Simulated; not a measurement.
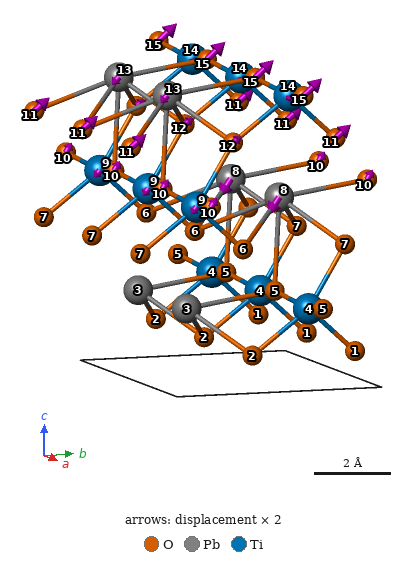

A constrained relaxation of a slab of composition TiPbO$_{3}$ (cut from the P4mm phase). The starting structure is drawn; purple arrows show the displacements, 2 times their true length.

Style: ball-and-stick. Shown: the 2 × 1 repeat of the cell, outlined in the plane, without the vacuum (origin shifted), slightly off an axis.

Case: clean slab, lower half held. The slab is the (1 0 1) face of TiPbO3. 7 atoms are held fixed.

These are results of DFT PBEsol, scalar-relativistic, plane waves, PAW, not measurements. (plane-wave cutoff 420 eV; k-point mesh 7 × 5 × 1; occupations gaussian; smearing width 0.05 eV; no spin polarisation; dipole correction; atoms relaxed in a fixed cell; force threshold 0.03 eV/Å; at most 70 steps)

**What happened in the run?**

O15 moves most: 0.35 Å at 49° to the normal (+c side). Largest moves by element: O 0.35 Å, Pb 0.28 Å, Ti 0.12 Å. The cell doesn't change. Among the contacts that change: Pb13–O15 2.497 → 2.908 Å, Pb8–O10 2.497 → 2.806 Å, O11–Pb13 2.782 → 2.506 Å, Ti9–O12 1.967 → 2.215 Å. Among the angles between lasting bonds that change: O11–Ti14–O12 100.9° → 113.5°, O12–Ti14–O15 87.9° → 98.6°, O15–Ti14–O15 158.2° → 147.6°. Over 8 geometry steps the energy falls by 1.161 eV per cell of the calculation. Largest force component left free by the constraints: 3.2 eV/Å at the start, 0.0057 eV/Å at the end. Cost: 8.1 min on 2 threads of Arm Neoverse V1 (shared host), peak memory 1.1 GiB.
